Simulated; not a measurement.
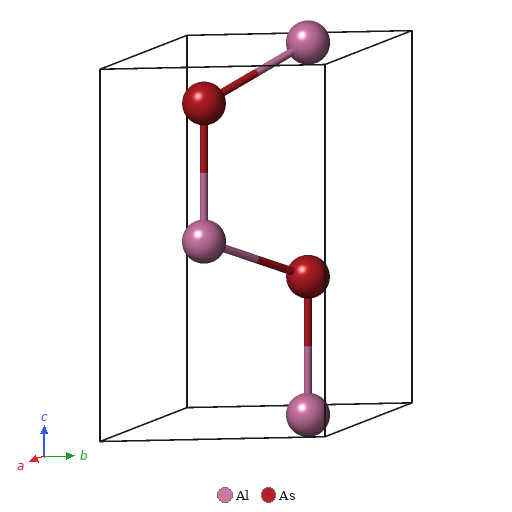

System: AlAs, space group P6_3mc (No. 186). The picture shows the conventional cell.

Structure:
```
CELL_PARAMETERS angstrom
3.63888 0.00000 0.00000
-1.81944 3.15137 0.00000
0.00000 0.00000 6.04997
ATOMIC_POSITIONS crystal
Al 0.33333 0.66667 0.00252
Al 0.66667 0.33333 0.50252
As 0.33333 0.66667 0.37348
As 0.66667 0.33333 0.87348
```

Calculation: optical phonons of an insulator on the approach to the zone centre along x, y and z with the field of polar modes, imaginary frequencies are negative; plane waves with PAW datasets. Level: PBEsol, no spin polarisation.

wave cutoff 420 eV; k mesh 12×12×6; occupations fixed; pressure 35 GPa.

Predict the polar optical modes, transverse and longitudinal, for each direction of approach to the zone centre.

Imaginary modes appear, the softest at 61.1i cm⁻¹, so the structure is dynamically unstable. Along x the polar lines lie at 476.0, 483.6, 506.2 cm⁻¹; along y the polar lines lie at 476.0, 483.6, 506.2 cm⁻¹; along z the polar lines lie at 476.0, 517.9 cm⁻¹ (lines above 2 % of the strongest).

| at | frequency (cm⁻¹) | degeneracy | dipole strength ((D/Å)²/amu) |
| --- | --- | --- | --- |
| x | −61.1 | 2 | 0 |
| x | 250.8 | 1 | 0 |
| x | 476.0 | 1 | 8.65 |
| x | 482.5 | 2 | 0 |
| x | 483.6 | 1 | 10.6 |
| x | 495.6 | 1 | 0 |
| x | 506.2 | 1 | 8.65 |
| y | −61.1 | 2 | 0 |
| y | 250.8 | 1 | 0 |
| y | 476.0 | 1 | 8.65 |
| y | 482.5 | 2 | 0 |
| y | 483.6 | 1 | 10.6 |
| y | 495.6 | 1 | 0 |
| y | 506.2 | 1 | 8.65 |
| z | −61.1 | 2 | 0 |
| z | 250.8 | 1 | 0 |
| z | 476.0 | 2 | 17.3 |
| z | 482.5 | 2 | 0 |
| z | 495.6 | 1 | 0 |
| z | 517.9 | 1 | 10.6 |

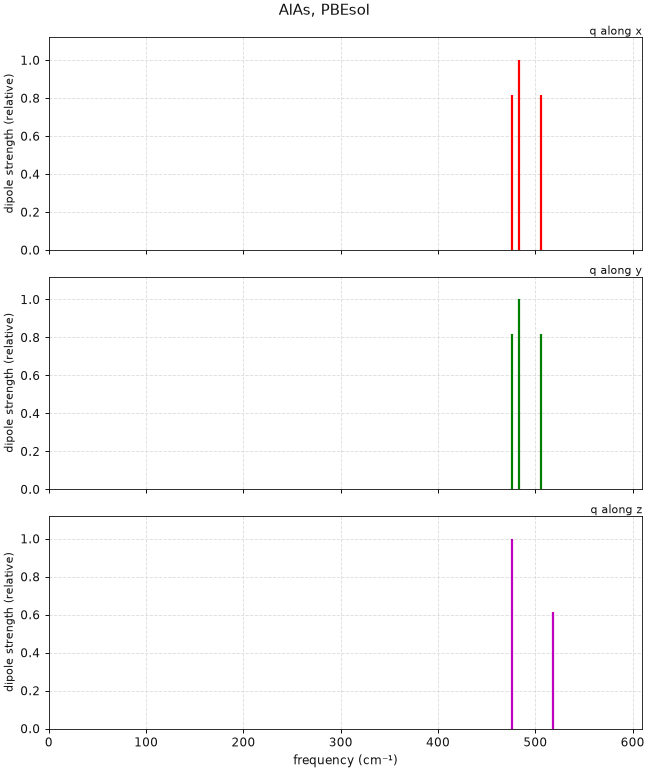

Each panel is scaled to its strongest line. Modes with imaginary frequency are left out of the spectrum.

Note: response not fully shown to be converged on the k mesh.

Run time: the PBEsol phonon run behind this needed 8.2 min on one thread of Arm Neoverse V1, with a peak memory of 1.7 GiB. Launch command: `dft run input.yaml --threads 1 --pin off --max-ram 3072MiB --backend cpu --events-out ev --progress --plain --runs-dir out`. The host was shared with other jobs. The program was a development build.
